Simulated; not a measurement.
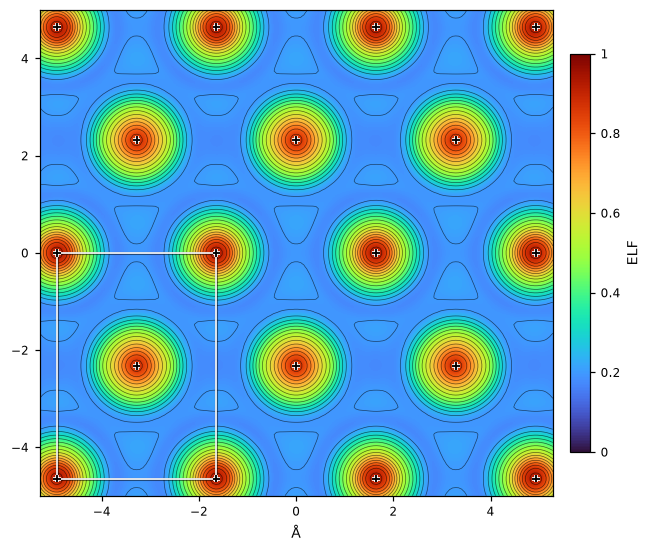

The electron localisation function on a plane through atoms (crosses mark nuclei in the plane).

Level of theory: DFT LDA, scalar-relativistic, plane waves, PAW.

Candidates:
A. CdAg, a = 3.29 Å, b = 3.29 Å, c = 3.29 Å, α = 90.00°, β = 90.00°, γ = 90.00°. Space group Pm-3m; changed on purpose from its base cell (volume × 1.02, shape and atoms relaxed); computed pressure about −2 GPa in this cell; computed without spin polarisation.
B. SiC, a = 3.08 Å, b = 3.08 Å, c = 10.10 Å, α = 90.00°, β = 90.00°, γ = 60.00°. Space group P6₃mc; not relaxed (largest force 0.7 eV/Å); computed pressure about −4 GPa in this cell.

Question: Which system is this?

Answer: Candidate A: CdAg on the (011) plane of the conventional cell, which holds Cd and Ag. Cd–Ag (2.85 Å): the ELF is about 0.20 at the midpoint: no shared electron pair shows on this line.

Of two timed runs behind this (LDA single point; inputs of 2 to 8 atoms), the shorter needed 3.2 s of wall time and the longer 3.5 s, on 1 to 2 threads of Arm Neoverse V2 or Intel Xeon Platinum 8488C (Sapphire Rapids). The hosts were shared, and the program was a development build.
